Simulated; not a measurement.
**CuSi₈C₈: single-point calculation (part 2 of 2)**

The same run, continued: CuSi₈C₈ (slab, 17 atoms in the cell); DFT PBE+D3(BJ), scalar-relativistic, plane waves, PAW, PAW set soft_1, spin-polarised; cutoff 420 eV, 5×5×1 k-mesh, Gaussian smearing of 0.05 eV, collinear spins. The structure derives from an entry of the Crystallography Open Database.

Geometry of the input (Å; fractional positions):
```
6.1399  0.0000  0.0000
0.0000  5.0382  0.0000
0.0000  0.0000  20.5690
Si 0.0000  0.9954  0.1945
Si 0.5000  0.9954  0.1945
C  0.0000  0.6196  0.1945
C  0.5000  0.6196  0.1945
Si 0.2500  0.4954  0.2376
Si 0.7500  0.4954  0.2376
C  0.2500  0.1196  0.2376
C  0.7500  0.1196  0.2376
Si 0.2500  0.9939  0.3280
Si 0.7500  0.9939  0.3280
C  0.2500  0.6247  0.3282
C  0.7500  0.6247  0.3282
Si 0.0000  0.4649  0.3548
Si 0.5000  0.4649  0.3548
C  0.0000  0.1224  0.3631
C  0.5000  0.1224  0.3631
Cu 0.2500  0.4557  0.4847
```

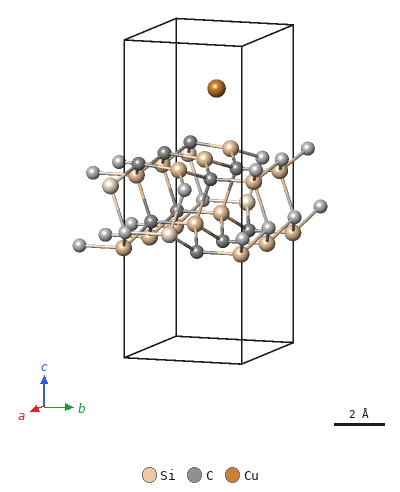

*The input geometry (ball-and-stick view of the cell of the calculation, with the vacuum cut short, seen slightly off an axis; neighbours outside the cell are drawn fainter). An atom can appear more than once, as a periodic image.*

**Output, continued**
```
E sigma→0 (E₀):  -13713.053461 eV
Entropy (-TS):   -0.000997 eV (-0.059 meV/atom)
Fermi energy:    -0.432371 eV
Dipole field:    D = 0.023631 V/Å  (p = 0.083094 e·Å, saw-weighted, corrected)
Work function:   Φ+ = 4.4601 eV   Φ− = 4.9461 eV
Levels:          The Fermi level and band energies are counted from a zero that moves with the ramp; work functions are not
--- Per-component energies (eV) ---
  E_band       = -1078.029781
  E_kinetic    = 1302.610382
  E_local      = -36309.206772  (includes V_loc(G=0)·N_el)
  E_nonlocal   = 1275.850448
  E_hartree    = 17216.505338
  E_xc         = -898.683932
  E_vxc        = -936.939097  (∫ρ·V_xc dr)
  E_paw        = -6722.220913  (= ΣΔE_a)
  E_vpaw       = -843.878364  (= ΣTr[D̂ρ^β])
  E_aug_tail   = 0.001411  (compensation charges beyond the density's cutoff)
  E_efield     = 0.000982  (sawtooth field / dipole correction)
  E_vefield    = 0.522262  (∫n·V_field dr)
  E_ewald      = 10425.675701
  E_disp       = -3.585607  (pairwise vdW)
  E_smearing   = -0.000997  (= −TS)
  E_closure    = -0.000000  (closes the sum)
  Σ components = -13713.053960   (vs F -13713.053960, Δ=0.00e0)
--- Forces (eV/Å), atoms counted from 1 ---
  atom   1  Si     0.00856041    -2.19000780     2.02750436
  atom   2  Si    -0.00856041    -2.19000780     2.02750436
  atom   3  C     -0.01844491     1.24322371     1.30755772
  atom   4  C      0.01844491     1.24322371     1.30755772
  atom   5  Si     0.00000000     0.82652237    -2.45326341
  atom   6  Si     0.00000000     0.77656865    -2.49069808
  atom   7  C      0.00000000     0.26152275    -0.87786207
  atom   8  C      0.00000000     0.26688638    -0.82794383
  atom   9  Si     0.00000000    -0.26967925     0.01577840
  atom  10  Si     0.00000000    -0.24429180     0.00693252
  atom  11  C      0.00000000     0.00582805    -0.66364708
  atom  12  C      0.00000000    -0.06274280    -0.08358648
  atom  13  Si     0.31750947     0.45094935     0.90488294
  atom  14  Si    -0.31750947     0.45094935     0.90488294
  atom  15  C      0.00311517    -0.25130469    -0.10572982
  atom  16  C     -0.00311517    -0.25130469    -0.10572982
  atom  17  Cu     0.00000000    -0.06633567    -0.89414631
  max |Σ_I F_I| component: 5.94e-6 eV/Å
--- Band table (eV; the first three rows and the last of 18) ---
  k-point 0 ↑: bands = ["-111.1635", "-68.6450", "-68.5966", "-68.5314", "-16.1306", "-14.1169", "-13.6339", "-12.5510", "-12.5209", "-11.7591", "-11.2701", "-10.9377", "-9.3638", "-8.4387", "-8.2151", "-8.0815", "-7.1678", "-6.7817", "-6.6447", "-6.3897", "-5.4111", "-5.3178", "-4.9676", "-4.9399", "-4.3196", "-4.2026", "-3.8901", "-2.9026", "-2.7857", "-2.6079", "-2.3355", "-2.1848", "-2.0250", "-1.6620", "-1.5274", "-1.4941", "-1.4768", "-1.4757", "-1.3089", "-1.0194", "-0.8878", "-0.6826", "0.2859", "0.6127", "1.7463", "1.9482", "2.5392", "2.9705", "3.2284", "3.3594", "3.6439", "4.1761", "4.2097", "4.3559", "4.4399", "4.6181", "5.0675", "5.3822", "5.7243"]
  k-point 1 ↑: bands = ["-111.1635", "-68.6450", "-68.5966", "-68.5314", "-15.9440", "-13.9935", "-13.4838", "-13.1930", "-12.4099", "-11.8916", "-11.4803", "-11.1969", "-8.7583", "-8.5793", "-8.4574", "-8.1398", "-7.7495", "-7.1259", "-5.9203", "-5.7022", "-5.6627", "-5.1009", "-4.8416", "-4.2874", "-4.1879", "-3.5188", "-3.5021", "-3.1191", "-2.8576", "-2.7280", "-2.3702", "-2.3404", "-2.1676", "-1.5731", "-1.5248", "-1.4997", "-1.4761", "-1.4654", "-1.2671", "-1.0948", "-1.0910", "-0.7249", "-0.0454", "0.5883", "1.4294", "1.8104", "2.5827", "3.0947", "3.2263", "3.4912", "3.5849", "4.0828", "4.2084", "4.4474", "4.5501", "4.6224", "4.7940", "5.2568", "5.4612"]
  k-point 2 ↑: bands = ["-111.1635", "-68.6450", "-68.5966", "-68.5314", "-15.4159", "-14.4419", "-13.3378", "-13.0964", "-12.3961", "-12.3025", "-12.1840", "-11.0964", "-9.1062", "-8.9813", "-8.5199", "-8.0140", "-7.6967", "-6.8793", "-6.2906", "-4.6407", "-4.5230", "-4.2247", "-4.1220", "-4.1124", "-3.8848", "-3.8502", "-3.5036", "-3.1041", "-3.0577", "-2.8956", "-2.5769", "-2.3616", "-2.0501", "-1.6606", "-1.5630", "-1.5144", "-1.4899", "-1.4593", "-1.4104", "-1.3888", "-0.9359", "-0.6471", "-0.0651", "0.3065", "0.8692", "1.7695", "2.9372", "3.0044", "3.1892", "3.2940", "3.5011", "3.7651", "4.1968", "4.2621", "4.5185", "4.7829", "4.8961", "5.0439", "5.1438"]
  k-point 8 ↓: bands = ["-111.1683", "-68.6268", "-68.5907", "-68.5366", "-14.8963", "-14.3034", "-13.9444", "-13.3920", "-12.8503", "-12.3561", "-11.9502", "-11.5196", "-8.3612", "-7.6808", "-7.6488", "-7.0384", "-6.8718", "-6.3797", "-6.2973", "-5.7021", "-5.4499", "-5.0569", "-4.9659", "-4.6198", "-4.3864", "-4.0708", "-3.5404", "-3.4403", "-3.2525", "-3.0535", "-2.6628", "-2.6171", "-2.0105", "-1.8002", "-1.4376", "-1.4241", "-1.3621", "-1.3135", "-1.2399", "-1.0611", "-0.9374", "-0.1017", "0.1036", "0.3505", "1.0480", "1.8453", "3.4387", "3.7140", "3.9303", "4.0479", "4.3449", "4.4176", "4.6899", "4.8431", "5.0607", "5.3269", "5.4919", "5.6358", "5.7574"]
--- Löwdin populations: 17 sites ---
  site symbol       q [e]    m [muB]
     0     Si      3.1024     0.0107
     1     Si      3.1024     0.0107
     2      C      4.8239     0.0404
     3      C      4.8239     0.0404
     4     Si      3.0192     0.0024
     5     Si      3.0136    -0.0012
     6      C      4.8975     0.0170
     7      C      4.8998     0.0101
     8     Si      2.9342    -0.0010
     9     Si      2.9322     0.0017
    10      C      4.9407     0.0302
    11      C      4.9439     0.0073
    12     Si      3.0247    -0.0061
    13     Si      3.0247    -0.0061
    14      C      4.9014     0.0997
    15      C      4.9014     0.0997
    16     Cu     18.8819     0.6115
  spilling = 0.010029 (of n_electrons = 83.000000)
```

**File populations.tsv**
```
# site	symbol	l	j	q_up	q_dn
# orbitals = lowdin
# n_electrons = 83.000000
# spilling = 0.010029
0	Si	0_3S	-	0.548405	0.545869
0	Si	1_3P	-	1.008168	0.999968
1	Si	0_3S	-	0.548405	0.545869
1	Si	1_3P	-	1.008168	0.999968
2	C	0_2S	-	0.620014	0.616656
2	C	1_2P	-	1.812136	1.775100
3	C	0_2S	-	0.620014	0.616656
3	C	1_2P	-	1.812136	1.775100
4	Si	0_3S	-	0.486034	0.486367
4	Si	1_3P	-	1.024764	1.022047
5	Si	0_3S	-	0.484902	0.485742
5	Si	1_3P	-	1.021263	1.021661
6	C	0_2S	-	0.600855	0.593326
6	C	1_2P	-	1.856405	1.846919
7	C	0_2S	-	0.599823	0.595179
7	C	1_2P	-	1.855107	1.849646
8	Si	0_3S	-	0.466222	0.467633
8	Si	1_3P	-	1.000345	0.999973
9	Si	0_3S	-	0.467306	0.468310
9	Si	1_3P	-	0.999655	0.996949
10	C	0_2S	-	0.583564	0.576889
10	C	1_2P	-	1.901853	1.878378
11	C	0_2S	-	0.578276	0.576800
11	C	1_2P	-	1.897303	1.891517
12	Si	0_3S	-	0.486492	0.487574
12	Si	1_3P	-	1.022793	1.027822
13	Si	0_3S	-	0.486492	0.487574
13	Si	1_3P	-	1.022793	1.027822
14	C	0_2S	-	0.593427	0.583506
14	C	1_2P	-	1.907082	1.817347
15	C	0_2S	-	0.593427	0.583506
15	C	1_2P	-	1.907082	1.817347
16	Cu	0_3S	-	0.997824	0.997835
16	Cu	0_4S	-	0.790286	0.192459
16	Cu	1_3P	-	2.999426	2.999432
16	Cu	2_3D	-	4.959158	4.945457
```

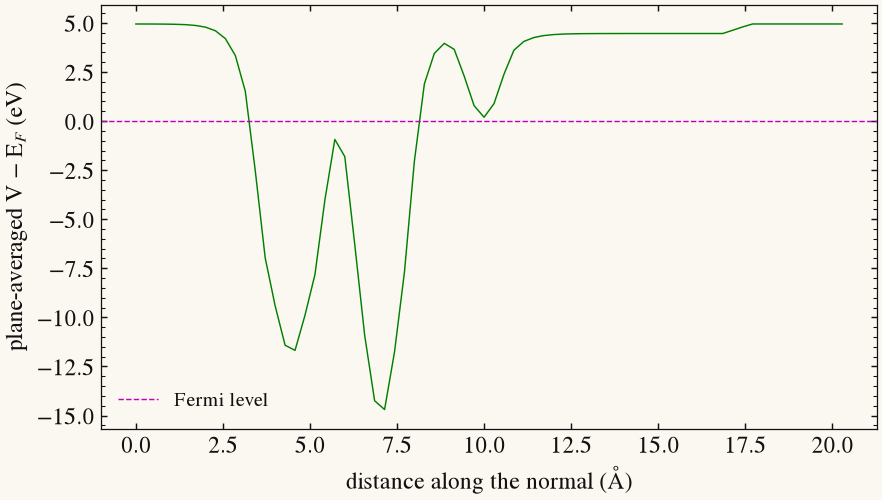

*Plane average of the electrostatic potential energy of an electron across the cell, from the Fermi level.*

The vacuum level lies 4.46 eV above the Fermi level on the upper side and 4.95 eV on the lower.

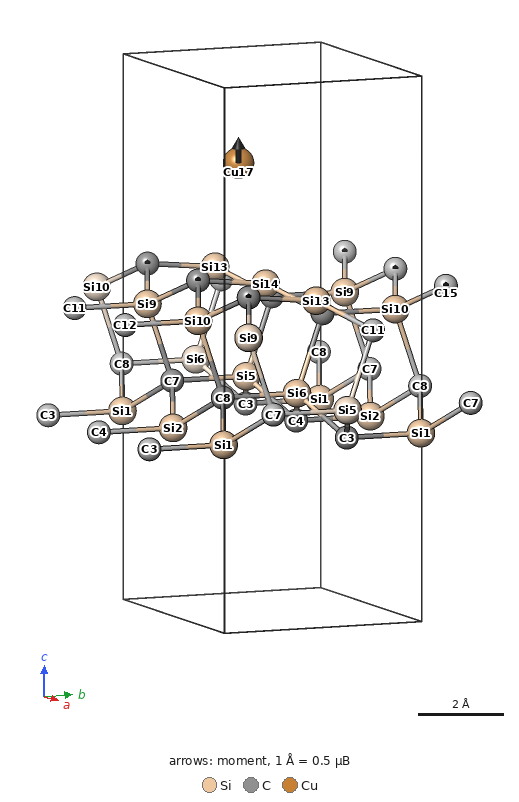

*Magnetic moments of the sites as black arrows (ball-and-stick view of the cell of the calculation, with the vacuum cut short, seen slightly off an axis; neighbours outside the cell are drawn fainter; atoms are numbered from 1 in the order of the input); small moments hardly show. The run is collinear, so the axis drawn is arbitrary.*

Site moments: Cu17 (0.31 μB). They are counted near the atoms and needn't add up to the moment of the cell.

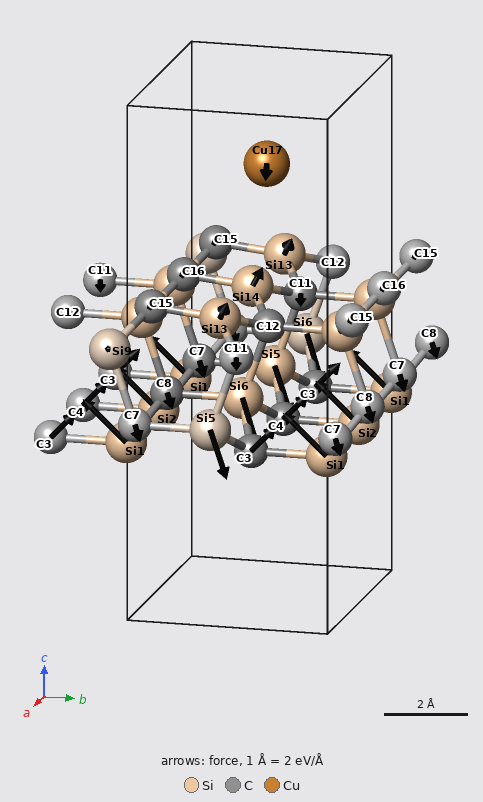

*Forces on the atoms as black arrows (ball-and-stick view of the cell of the calculation, with the vacuum cut short, seen slightly off an axis; neighbours outside the cell are drawn fainter; atoms are numbered from 1 in the order of the input); the smallest are left out.*

The largest act on Si1, Si2 (2.98 eV/Å); Si6 (2.61 eV/Å); Si5 (2.59 eV/Å); C3, C4 (1.80 eV/Å), among others. The geometry is not a stationary point of this energy.

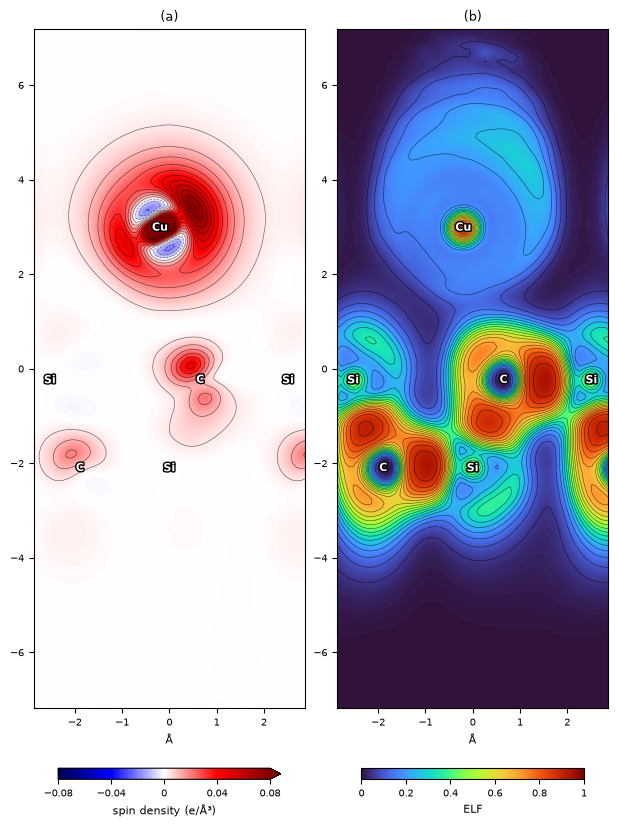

*(a) magnetisation density (up minus down); (b) ELF on the (100) plane of the calculation cell, a cut from vacuum to vacuum.*

Atoms in the plane: Si, C and Cu. The strong features right at Cu lie inside the PAW spheres (semicore, d or f shells) and say nothing about bonding. The largest spin moments sit on Cu: +0.3 μB in one cell of 17 atoms. The cell of the calculation (17 atoms) carries 1.0 μB net. The plotted fields are those of the smooth pseudo-waves, so they aren't physical inside the PAW spheres.

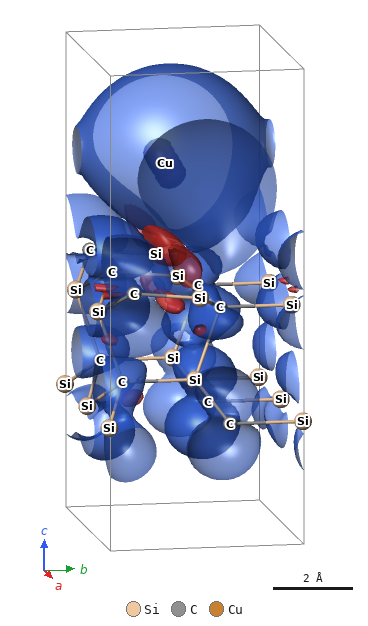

*Isosurfaces of the magnetisation density (up minus down) at +0.0015 (blue) and −0.0015 e/Å³ (red), seen slightly off an axis. Sticks mark near contacts.*

The largest spin moments sit on Cu: +0.3 μB in one cell of 17 atoms. The cell of the calculation (17 atoms) carries 1.0 μB net.

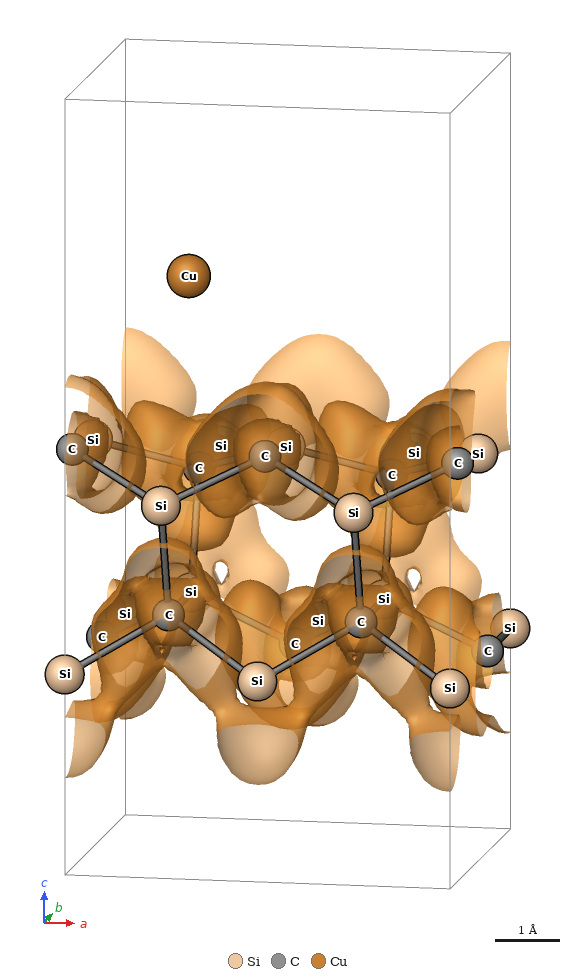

*Isosurface of the electron localisation function at 0.7 (orange), seen slightly off an axis. Core shells and regions of very low density are left out. Sticks mark near contacts.*

Values along some short contacts: Si–C (1.73 Å): the ELF peaks at about 0.90 between the atoms (localised, shared-pair bonding). Cu–Si (3.08 Å): the ELF is about 0.30 at the midpoint.

**Summary**

| quantity | value |
| --- | --- |
| outcome | converged |
| electrons treated | 83 |
| free energy | −13713.0540 eV |
| vacuum level above the Fermi level, top face | 4.46 eV |
| vacuum level above the Fermi level, bottom face | 4.95 eV |
| Fermi energy | −0.432 eV |
| gap on the k-point mesh | 0.08 eV |
| net moment of the cell | 0.98 μB |
| integrated absolute moment | 1.08 μB |
| work function (upper face) | 4.46 eV |
| largest force (length of the vector) | 2.984 eV/Å |
| wall time | 68 s (CPU time 4.3 min) |
| peak memory | 1.4 GiB |

**Remarks**

The program warns: the exchange-correlation potential is rough where the density is thin.

Hardware used: 4 threads of Arm Neoverse V1. The host was shared, and the program was a development build.
